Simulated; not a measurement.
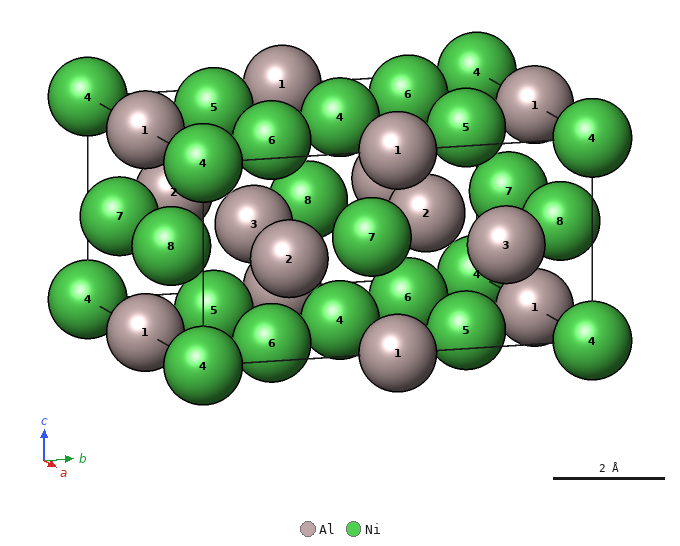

*The structure (spheres-only view of the cell 2 times as large as that of the calculation, set on its symmetry axes, seen slightly off an axis; atoms are numbered from 1 in the order of the input).*

Single-point calculation, with input and output: Al3Ni5 (part 1 of 3)

- system: Al3Ni5 (Cmmm, 8 atoms in the cell)
- method: DFT r2SCAN, scalar-relativistic, plane waves, PAW, spin-polarised

The structure derives from a Materials Project entry. Figures and captions count atoms from 1; the log counts them from 0 in places.

Input file
```yaml
crystal:
  lattice:
    - [3.2778494058, -3.7004715487, 0.0]
    - [3.2778494058, 3.7004715487, 0.0]
    - [0.0, 0.0, 3.72527337]
  atoms:
    - { symbol: Al, position: [0.5, 0.5, 0.0] }
    - { symbol: Al, position: [0.77873701, 0.22126299, 0.5] }
    - { symbol: Al, position: [0.22126299, 0.77873701, 0.5] }
    - { symbol: Ni, position: [0.0, 0.0, 0.0], spin: 2.0 }
    - { symbol: Ni, position: [0.0, 0.5, 0.0], spin: 2.0 }
    - { symbol: Ni, position: [0.5, 0.0, 0.0], spin: 2.0 }
    - { symbol: Ni, position: [0.27589205, 0.27589205, 0.5], spin: 2.0 }
    - { symbol: Ni, position: [0.72410795, 0.72410795, 0.5], spin: 2.0 }
basis:
  ecutwfc: 500
kpoints:
  mp_grid: { grid: [4, 4, 6] }
hamiltonian:
  xc: r2scan
scf:
  occupations: { method: gaussian, width: 0.1 }
  lower_state_search: "off"
output:
  forces: true
  stress: true
  eigenvalues: true
  populations: true
magnetization:
  spin_polarized: true
```

Launched with:
```bash
dft run input.yaml --threads 2 --pin off --max-ram 5120MiB --backend cpu --events-out ev --progress --plain --runs-dir out
```

What the program printed
```
Engine: dft, aarch64-unknown-linux-gnu
Pseudopotentials: kind: paw
Pseudopotential: Al, paw, valence charge 3, recommended cutoff 500 eV (meta_gga), Al.paw
Pseudopotential: Ni, paw, valence charge 18, recommended cutoff 500 eV (meta_gga), Ni.paw
Functional definition: r2SCAN
  parameter k0 = 0.174
  parameter k1 = 0.065
  parameter a1 = 4.9479
  exchange = r2scan_x(k0 = k0, k1 = k1, a1 = a1)
  correlation = r2scan_c
Crystal: 8 atoms, lattice volume = 90.372 Å³
Basis set: ecut = 500 eV, 2291 PW (Γ), exchange–correlation on 160×160×120 points (64 copies of the dense FFT grid, shifted against one another)
Bands: 66, of which v1, the nominal top of the filled ones, is band 50 counted from 1 (49 counted from 0)
Symmetry: 8 space group operations
Space group: Cmmm (ITA 65), of the structure as read, at distance tolerance 4.5e-5 Å
Magnetic group: BNS 65.481 (UNI 579), of the structure as read, at distance tolerance 4.5e-5 Å
k-points: 28 of 96
Non-local potential: Al, projectors of the file, l = 0: 2, l = 1: 2, l = 2: 1
Non-local potential: Ni, projectors of the file, l = 0: 3, l = 1: 2, l = 2: 3, l = 3: 1
PAW form: soft (Blöchl's): semilocal exchange-correlation on the pseudo side does not see the compensation charge
PAW frozen core: Al, regenerated for the run's functional (the file was generated under x = pbe(κ = 0.804, μ = 0.2195149727645171), c = pbe(β = 0.06672455060314922))
PAW frozen core: Ni, regenerated for the run's functional (the file was generated under x = pbe(κ = 0.804, μ = 0.2195149727645171), c = pbe(β = 0.06672455060314922))
PAW one-centre angular grid: Al, 302 points (default); XC on 160 Gauss nodes
PAW one-centre angular grid: Ni, 590 points (default); XC on 160 Gauss nodes
Initial density: superposition of atomic densities (chi_scale 0.1, normalization cell)
Starting moments: Σ|m| = 10 μB on 5 of 8 sites
Initial wavefunctions: pseudopotential atomic-orbital guess
Functional: x = r2scan, c = r2scan; τ floored in thin density (d = 2e-4 eV/Å³)
```

Run time: a run of the r2SCAN single point behind this (8 atoms in its input) took 2.8 min (wall time) on 2 threads of Arm Neoverse V2, with a peak memory of 0.76 GiB. The host was shared, and the program was a development build.
